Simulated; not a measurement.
## Si$_{54}$O: geometry relaxation (part 1 of 5)

System: Si$_{54}$O (defect cell, 55 atoms in the cell).
Method: DFT PBE, scalar-relativistic, plane waves, PAW, no spin polarisation.

The structure derives from an entry of the Crystallography Open Database.

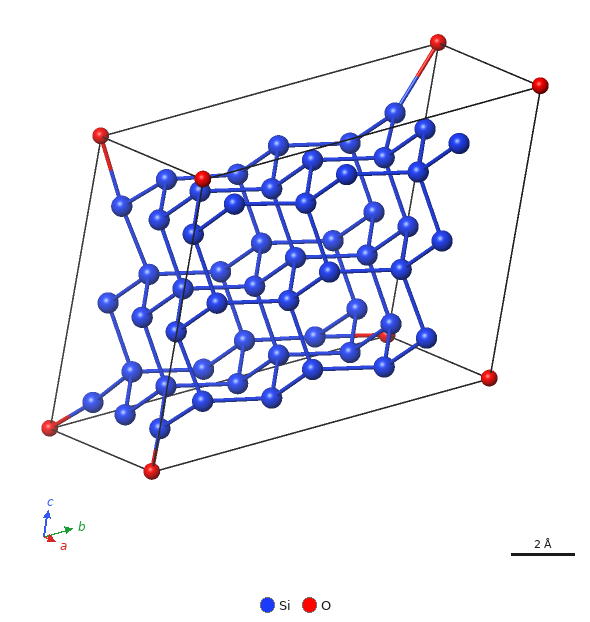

*The input geometry (ball-and-stick view of the cell of the calculation, seen slightly off an axis).*

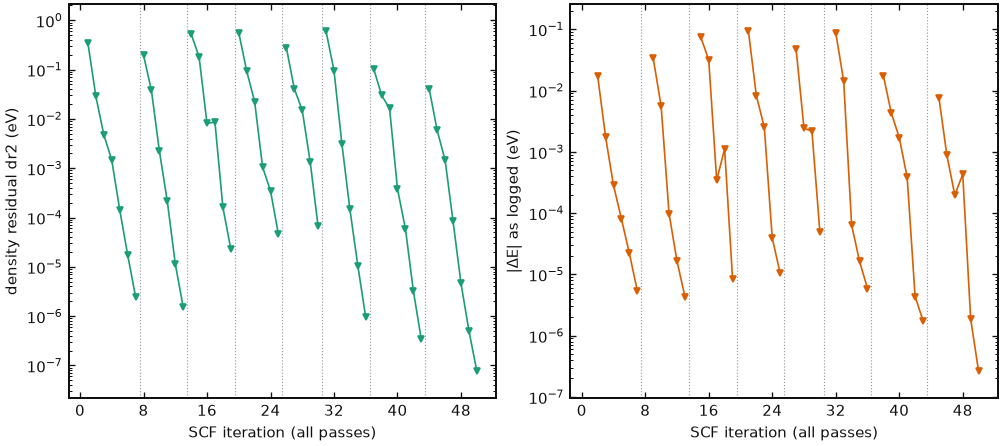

*Convergence of the self-consistent field: density residual dr2 and size of the energy change against the SCF iteration. The dotted lines part the SCF passes of the relaxation: geometry steps, rejected trials and re-solves on a re-selected basis.*

The 8 passes take 5 to 7 iterations each, 50 in all.

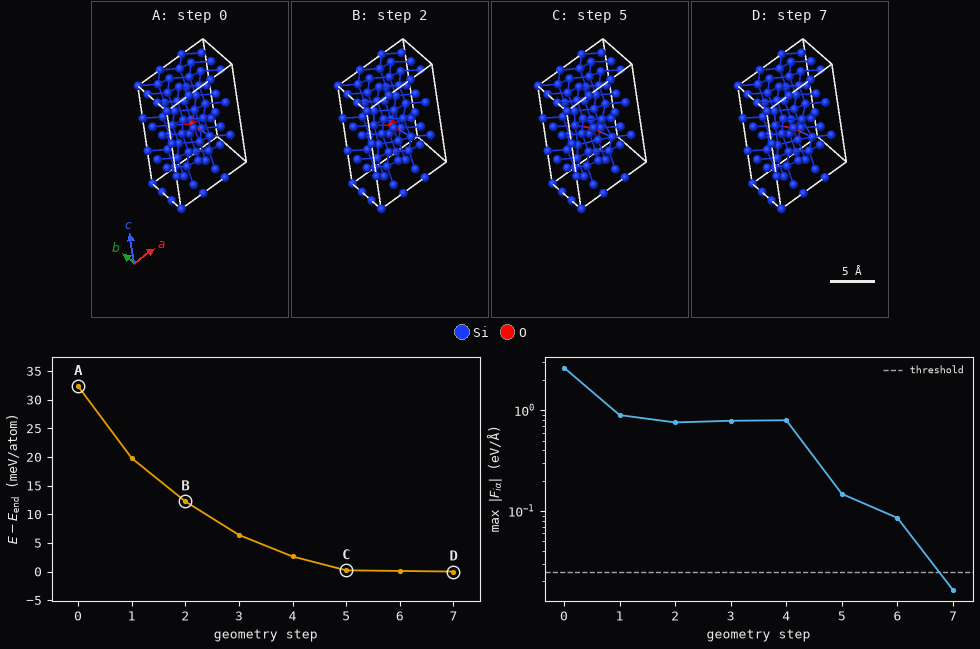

*Frames of the relaxation (ball-and-stick view of the cell of the calculation (origin shifted), seen slightly off an axis) above the curves, on which the letters mark them (the first geometry is step 0 here and step 1 in the log).*

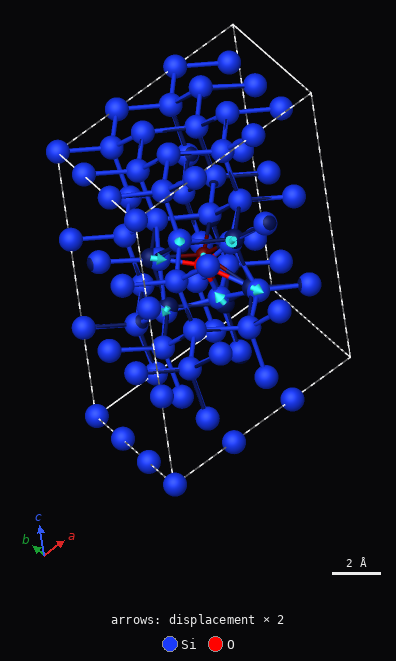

*Start (faint) and end (solid) with the displacements as teal arrows, magnified 2 times (ball-and-stick view of the cell of the calculation (origin shifted), seen slightly off an axis).*

After 7 geometry steps the energy has fallen by 32.4 meV per atom. The largest force component goes from 2.6 to 0.016 eV/Å. O55 moves most: 0.63 Å. By element the largest moves are O 0.63 Å, Si 0.36 Å. The cell doesn't change. Among the contacts that change: Si14–O55 2.439 → 3.137 Å, Si7–O55 2.378 → 1.893 Å, Si6–O55 2.368 → 1.894 Å, Si9–O55 2.317 → 1.888 Å. Among the angles that change: Si6–Si34–Si7 114.5° → 86.5°, Si9–O55–Si34 128.9° → 156.1°, Si42–Si7–O55 70.3° → 95.7°. (Atoms are counted from 1 in the order of the input.)

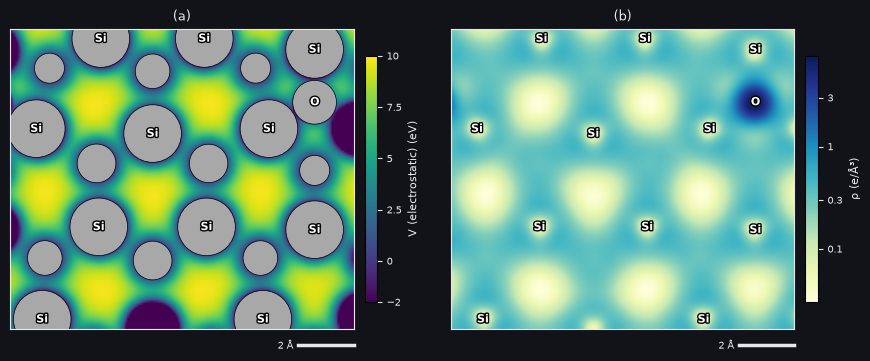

*(a) electrostatic potential energy of an electron; (b) valence charge density (pseudo) on the (111) plane of the calculation cell. Grey discs, where drawn, cover atomic cores.*

The plane passes through Si and O nuclei. Si–O (1.89 Å): the density is about 0.71 e/Å³ at the midpoint. Away from the nuclei the density in this plane falls to 0.03 e/Å³ at its lowest. Outside the cores the potential energy rises away from the atoms and is highest about 2.2 Å from the nearest atoms; outside the discs it spans about 11 eV, and its zero is arbitrary. The plotted fields are those of the smooth pseudo-waves, so they aren't physical inside the PAW spheres.

The input that produced these results follows, with the program's output.

The input
```yaml
crystal:
  lattice:
    - [-8.2045149714, 8.2045149714, 0.0]
    - [-8.2045149714, 0.0, 8.2045149714]
    - [0.0, 8.2045149714, 8.2045149714]
  atoms:
    - { symbol: Si, position: [0.75, 0.75, 0.75] }
    - { symbol: Si, position: [0.0833333333, 0.75, 0.75] }
    - { symbol: Si, position: [0.75, 0.0833333333, 0.75] }
    - { symbol: Si, position: [0.75, 0.75, 0.0833333333] }
    - { symbol: Si, position: [0.4166666667, 0.75, 0.75] }
    - { symbol: Si, position: [0.0904370202, 0.0709101, 0.7521860717] }
    - { symbol: Si, position: [0.0762654999, 0.7487815411, 0.0868744635] }
    - { symbol: Si, position: [0.75, 0.4166666667, 0.75] }
    - { symbol: Si, position: [0.7499505792, 0.0851373751, 0.0844969101] }
    - { symbol: Si, position: [0.75, 0.75, 0.4166666667] }
    - { symbol: Si, position: [0.4166666667, 0.0833333333, 0.75] }
    - { symbol: Si, position: [0.4166666667, 0.75, 0.0833333333] }
    - { symbol: Si, position: [0.0833333333, 0.4166666667, 0.75] }
    - { symbol: Si, position: [0.0892947135, 0.0882460397, 0.0754853738] }
    - { symbol: Si, position: [0.0833333333, 0.75, 0.4166666667] }
    - { symbol: Si, position: [0.75, 0.4166666667, 0.0833333333] }
    - { symbol: Si, position: [0.75, 0.0833333333, 0.4166666667] }
    - { symbol: Si, position: [0.4166666667, 0.4166666667, 0.75] }
    - { symbol: Si, position: [0.4166666667, 0.0833333333, 0.0833333333] }
    - { symbol: Si, position: [0.4166666667, 0.75, 0.4166666667] }
    - { symbol: Si, position: [0.0833333333, 0.4166666667, 0.0833333333] }
    - { symbol: Si, position: [0.0833333333, 0.0833333333, 0.4166666667] }
    - { symbol: Si, position: [0.75, 0.4166666667, 0.4166666667] }
    - { symbol: Si, position: [0.4166666667, 0.4166666667, 0.0833333333] }
    - { symbol: Si, position: [0.4166666667, 0.0833333333, 0.4166666667] }
    - { symbol: Si, position: [0.0833333333, 0.4166666667, 0.4166666667] }
    - { symbol: Si, position: [0.4166666667, 0.4166666667, 0.4166666667] }
    - { symbol: Si, position: [0.8333333333, 0.8333333333, 0.5] }
    - { symbol: Si, position: [0.1666666667, 0.8333333333, 0.5] }
    - { symbol: Si, position: [0.8333333333, 0.1666666667, 0.5] }
    - { symbol: Si, position: [0.8333333333, 0.8333333333, 0.8333333333] }
    - { symbol: Si, position: [0.5, 0.8333333333, 0.5] }
    - { symbol: Si, position: [0.1666666667, 0.1666666667, 0.5] }
    - { symbol: Si, position: [0.1641775038, 0.8460145144, 0.8344824456] }
    - { symbol: Si, position: [0.8333333333, 0.5, 0.5] }
    - { symbol: Si, position: [0.8319875006, 0.1672232038, 0.8382864405] }
    - { symbol: Si, position: [0.8258128962, 0.8403524518, 0.1642969505] }
    - { symbol: Si, position: [0.5, 0.1666666667, 0.5] }
    - { symbol: Si, position: [0.5, 0.8333333333, 0.8333333333] }
    - { symbol: Si, position: [0.1666666667, 0.5, 0.5] }
    - { symbol: Si, position: [0.173909971, 0.1670017551, 0.8252915073] }
    - { symbol: Si, position: [0.1640836605, 0.8338676776, 0.1679203942] }
    - { symbol: Si, position: [0.8333333333, 0.5, 0.8333333333] }
    - { symbol: Si, position: [0.8385790031, 0.1732830808, 0.1631381797] }
    - { symbol: Si, position: [0.5, 0.5, 0.5] }
    - { symbol: Si, position: [0.5, 0.1666666667, 0.8333333333] }
    - { symbol: Si, position: [0.5, 0.8333333333, 0.1666666667] }
    - { symbol: Si, position: [0.1666666667, 0.5, 0.8333333333] }
    - { symbol: Si, position: [0.1666666667, 0.1666666667, 0.1666666667] }
    - { symbol: Si, position: [0.8333333333, 0.5, 0.1666666667] }
    - { symbol: Si, position: [0.5, 0.5, 0.8333333333] }
    - { symbol: Si, position: [0.5, 0.1666666667, 0.1666666667] }
    - { symbol: Si, position: [0.1666666667, 0.5, 0.1666666667] }
    - { symbol: Si, position: [0.5, 0.5, 0.1666666667] }
    - { symbol: O, position: [-0.0055519533, -0.0001745873, 0.0016254147] }
  host:
    lattice:
      - [0.0, 2.7348383238, 2.7348383238]
      - [2.7348383238, 0.0, 2.7348383238]
      - [2.7348383238, 2.7348383238, 0.0]
    atoms:
      - { symbol: Si, position: [0.75, 0.75, 0.75] }
      - { symbol: Si, position: [0.5, 0.5, 0.5] }
basis:
  ecutwfc: 420
  xc_grid: 2
kpoints:
  mp_grid: { grid: [2, 2, 2], shift: [0.0, 0.0, 0.0] }
hamiltonian:
  xc: pbe
scf:
  occupations: { method: gaussian, width: 0.01 }
output:
  forces: true
  stress: false
  eigenvalues: true
  charged_corrections: { defect_position: [0.0, 0.0, 0.0] }
  write_density: true
  write_potential: true
  elf: true
  volumetric_format: npy
relax:
  adjacent_minimum: "off"
  f_tol: 0.025
  max_steps: 60
```

Run as:
```bash
dft run input.yaml --threads 8 --pin off --max-ram 22528MiB --backend cpu --events-out ev --progress --plain --runs-dir out
```

The program's output
```
Engine: dft, x86_64-unknown-linux-gnu
Pseudopotentials: kind: paw
Pseudopotential: Si, paw, valence charge 4, recommended cutoff 420 eV (normal), Si.paw
Pseudopotential: O, paw, valence charge 6, recommended cutoff 420 eV (normal), O.paw
Functional definition: PBE
  parameter kappa = 0.804
  parameter beta = 0.06672455060314922
  exchange = pbe_x(kappa = kappa, mu = beta*pi^2/3)
  correlation = pbe_c(beta = beta)
Crystal: 55 atoms, lattice volume = 1104.559 Å³
Basis set: ecut = 420 eV, 21595 PW (Γ), exchange–correlation on 160×160×160 points (8 copies of the dense FFT grid, shifted against one another)
Bands: 166, of which v1, the nominal top of the filled ones, is band 111 counted from 1 (110 counted from 0)
Symmetry: 1 space group operations
Space group: P1 (ITA 1), of the structure as read, at distance tolerance 1.0e-4 Å
k-points: 8
Non-local potential: Si, projectors of the file, l = 0: 2, l = 1: 2, l = 2: 2
Non-local potential: O, projectors of the file, l = 0: 2, l = 1: 2, l = 2: 1
PAW form: soft (Blöchl's): semilocal exchange-correlation on the pseudo side does not see the compensation charge
PAW one-centre angular grid: Si, 110 points (default); XC on 64 Gauss nodes
PAW one-centre angular grid: O, 110 points (default); XC on 64 Gauss nodes
Initial density: superposition of atomic densities (neutral atoms: chi_scale 0, normalization atom), corrected by the library's trained network
Initial wavefunctions: pseudopotential atomic-orbital guess
Functional: x = pbe(κ = 0.804, μ = 0.2195149727645171), c = pbe(β = 0.06672455060314922)
SCF iter   1: F=—  HF=-34896.126922 eV  |F-HF|=—  |Δ(HF+E_count)|=         —  Δρ=3.73e-3  dr2=3.41e-1  ethr=1.77e-3  ⟨swp⟩=6.4  Hψ=6113  notcnv=0  defer=245
preconditioner: auto → Resta (q_TF=auto, 2.088 Å⁻¹)  ε∞=5.6  [insulator: Δε(μ)=0.021 eV  Ē_g=7.764 eV  σ=0.010 eV  W_gap=0.86  n_scr=168 (ndim 8)  ℏωp=16.6 eV  f_vac=0.000  D(μ)=11.04/eV (n_scr^D=58)  ε∞_Penn≈5.6]
SCF iter   2: F=—  HF=-34896.109376 eV  |F-HF|=—  |Δ(HF+E_count)|=   1.75e-2  Δρ=1.32e-3  dr2=2.85e-2  ethr=1.54e-4  ⟨swp⟩=1.8  Hψ=1539  notcnv=0  defer=364
preconditioner: auto → Kerker (q_TF=auto, 2.088 Å⁻¹)  [metal: Δε(μ)=0.007 eV  Ē_g=7.767 eV  σ=0.010 eV  W_gap=0.37  n_scr=168 (ndim 8)  ℏωp=16.6 eV  f_vac=0.000  D(μ)=35.63/eV (n_scr^D=258)]
SCF iter   3: F=—  HF=-34896.107626 eV  |F-HF|=—  |Δ(HF+E_count)|=   1.75e-3  Δρ=5.95e-4  dr2=4.78e-3  ethr=1.29e-5  ⟨swp⟩=2.0  Hψ=1266  notcnv=0  defer=386
preconditioner: auto → Resta (q_TF=auto, 2.088 Å⁻¹)  ε∞=5.6  [insulator: Δε(μ)=0.028 eV  Ē_g=7.766 eV  σ=0.010 eV  W_gap=0.58  n_scr=168 (ndim 8)  ℏωp=16.6 eV  f_vac=0.000  D(μ)=38.50/eV (n_scr^D=306)  ε∞_Penn≈5.6]
SCF iter   4: F=—  HF=-34896.107909 eV  |F-HF|=—  |Δ(HF+E_count)|=   2.84e-4  Δρ=3.54e-4  dr2=1.45e-3  ethr=2.15e-6  ⟨swp⟩=2.0  Hψ=1826  notcnv=0  defer=386
SCF iter   5: F=—  HF=-34896.107829 eV  |F-HF|=—  |Δ(HF+E_count)|=   8.01e-5  Δρ=1.24e-4  dr2=1.45e-4  ethr=6.51e-7  ⟨swp⟩=2.0  Hψ=1755  notcnv=0  defer=386
SCF iter   6: F=—  HF=-34896.107851 eV  |F-HF|=—  |Δ(HF+E_count)|=   2.20e-5  Δρ=4.55e-5  dr2=1.76e-5  ethr=6.52e-8  ⟨swp⟩=2.0  Hψ=1831  notcnv=0  defer=386
SCF iter   7: F=-34896.107857 eV  HF=-34896.107857 eV  |F-HF|=1.45e-7  |Δ(HF+E_count)|=   5.41e-6  Δρ=2.26e-5  dr2=2.48e-6  ethr=7.04e-9  ⟨swp⟩=19.8  Hψ=12219  notcnv=0
SCF 1 converged in 7 iterations: F = -34896.107857 eV  dr2 = 2.48e-6
  greatest PAW one-centre occupation: 0.881 electrons in one spin orbital (limit 2), on the O atom at site 54 (counted from 0), in its partial waves of l = 0
relax step   1: F+E_penalty+E_count = -34896.10785658 eV  Δ(F+E_penalty+E_count) = +0.000e0 eV  max|allowed force component| = 2.641e0 eV/Å  Δτ_max = 0.0000 Å  (7 SCF iters, dr2 threshold 1.56e-5 eV, accepted)
Initial density: handed on by an earlier stage of this run
Initial wavefunctions: those handed on with the density
iter 1 solved again at ethr=8.96e-5 eV; its pass at ethr=3.10e-3 eV (dr2=1.99e-1 eV) is discarded
SCF iter   1: F=—  HF=-34896.838367 eV  |F-HF|=—  |Δ(HF+E_count)|=         —  Δρ=4.07e-3  dr2=1.97e-1  ethr=8.96e-5  ⟨swp⟩=1.8  Hψ=3891  notcnv=0  defer=386
preconditioner: auto → Resta (q_TF=auto, 2.088 Å⁻¹)  ε∞=5.5  [insulator: Δε(μ)=0.015 eV  Ē_g=7.787 eV  σ=0.010 eV  W_gap=0.69  n_scr=168 (ndim 8)  ℏωp=16.6 eV  f_vac=0.000  D(μ)=24.88/eV (n_scr^D=168)  ε∞_Penn≈5.5]
SCF iter   2: F=—  HF=-34896.804586 eV  |F-HF|=—  |Δ(HF+E_count)|=   3.38e-2  Δρ=1.81e-3  dr2=3.77e-2  ethr=8.89e-5  ⟨swp⟩=2.0  Hψ=1351  notcnv=0  defer=386
SCF iter   3: F=—  HF=-34896.799010 eV  |F-HF|=—  |Δ(HF+E_count)|=   5.58e-3  Δρ=5.85e-4  dr2=2.23e-3  ethr=1.70e-5  ⟨swp⟩=3.0  Hψ=1963  notcnv=0  defer=386
SCF iter   4: F=—  HF=-34896.798912 eV  |F-HF|=—  |Δ(HF+E_count)|=   9.83e-5  Δρ=1.59e-4  dr2=2.13e-4  ethr=1.00e-6  ⟨swp⟩=2.0  Hψ=1930  notcnv=0  defer=386
iter 5 did not close the SCF: its close was put off for the readings that it lacked (scf_convergence_deferred on its scf_iter line)
SCF iter   5: F=-34896.798930 eV  HF=-34896.798928 eV  |F-HF|=1.94e-6  |Δ(HF+E_count)|=   1.64e-5  Δρ=3.55e-5  dr2=1.16e-5  ethr=9.58e-8  ⟨swp⟩=2.0  Hψ=1928  notcnv=0  defer=386
SCF iter   6: F=-34896.798933 eV  HF=-34896.798932 eV  |F-HF|=3.80e-7  |Δ(HF+E_count)|=   4.34e-6  Δρ=1.13e-5  dr2=1.52e-6  ethr=5.24e-9  ⟨swp⟩=16.9  Hψ=11876  notcnv=0
SCF 2 converged in 6 iterations: F = -34896.798933 eV  dr2 = 1.52e-6
[... from here on the iterations of each SCF are left out, up to the last one ...]
relax step   2: F+E_penalty+E_count = -34896.79893281 eV  Δ(F+E_penalty+E_count) = -6.911e-1 eV  max|allowed force component| = 8.943e-1 eV/Å  Δτ_max = 0.1038 Å  (6 SCF iters, dr2 threshold 1.00e-4 eV, accepted)
preconditioner: auto → Kerker (q_TF=auto, 2.088 Å⁻¹)  [metal: Δε(μ)=0.005 eV  Ē_g=7.787 eV  σ=0.010 eV  W_gap=0.30  n_scr=168 (ndim 8)  ℏωp=16.6 eV  f_vac=0.000  D(μ)=26.18/eV (n_scr^D=168)]
preconditioner: auto → Resta (q_TF=auto, 2.088 Å⁻¹)  ε∞=5.5  [insulator: Δε(μ)=0.045 eV  Ē_g=7.788 eV  σ=0.010 eV  W_gap=0.53  n_scr=168 (ndim 8)  ℏωp=16.6 eV  f_vac=0.000  D(μ)=32.24/eV (n_scr^D=258)  ε∞_Penn≈5.5]
SCF 3 converged in 6 iterations: F = -34897.214817 eV  dr2 = 2.30e-5
relax step   3: F+E_penalty+E_count = -34897.21481719 eV  Δ(F+E_penalty+E_count) = -4.159e-1 eV  max|allowed force component| = 7.555e-1 eV/Å  Δτ_max = 0.1594 Å  (6 SCF iters, dr2 threshold 5.00e-5 eV, accepted)
preconditioner: auto → Resta (q_TF=auto, 2.088 Å⁻¹)  ε∞=5.5  [insulator: Δε(μ)=0.049 eV  Ē_g=7.806 eV  σ=0.010 eV  W_gap=1.00  n_scr=168 (ndim 8)  ℏωp=16.6 eV  f_vac=0.000  D(μ)=0.07/eV (n_scr^D=0)  ε∞_Penn≈5.5]
SCF 4 converged in 6 iterations: F = -34897.536926 eV  dr2 = 4.53e-5
relax step   4: F+E_penalty+E_count = -34897.53692613 eV  Δ(F+E_penalty+E_count) = -3.221e-1 eV  max|allowed force component| = 7.847e-1 eV/Å  Δτ_max = 0.1952 Å  (6 SCF iters, dr2 threshold 6.55e-5 eV, accepted)
preconditioner: auto → Resta (q_TF=auto, 2.088 Å⁻¹)  ε∞=5.5  [insulator: Δε(μ)=0.066 eV  Ē_g=7.817 eV  σ=0.010 eV  W_gap=1.00  n_scr=168 (ndim 8)  ℏωp=16.6 eV  f_vac=0.000  D(μ)=0.00/eV (n_scr^D=0)  ε∞_Penn≈5.5]
SCF 5 converged in 5 iterations: F = -34897.743456 eV  dr2 = 6.57e-5
relax step   5: F+E_penalty+E_count = -34897.74345597 eV  Δ(F+E_penalty+E_count) = -2.065e-1 eV  max|allowed force component| = 7.939e-1 eV/Å  Δτ_max = 0.1473 Å  (5 SCF iters, dr2 threshold 1.00e-4 eV, accepted)
preconditioner: auto → Resta (q_TF=auto, 2.088 Å⁻¹)  ε∞=5.5  [insulator: Δε(μ)=0.017 eV  Ē_g=7.820 eV  σ=0.010 eV  W_gap=0.75  n_scr=168 (ndim 8)  ℏωp=16.6 eV  f_vac=0.000  D(μ)=19.41/eV (n_scr^D=112)  ε∞_Penn≈5.5]
SCF 6 converged in 6 iterations: F = -34897.876669 eV  dr2 = 9.39e-7
```

Run time: the PBE relaxation behind this (55 atoms in its input) took 4 min of wall time on 8 threads of Intel Xeon at 2.5 GHz (Skylake/Cascade Lake), with a peak memory of 7.5 GiB. The machine was shared, and the program was a development build.
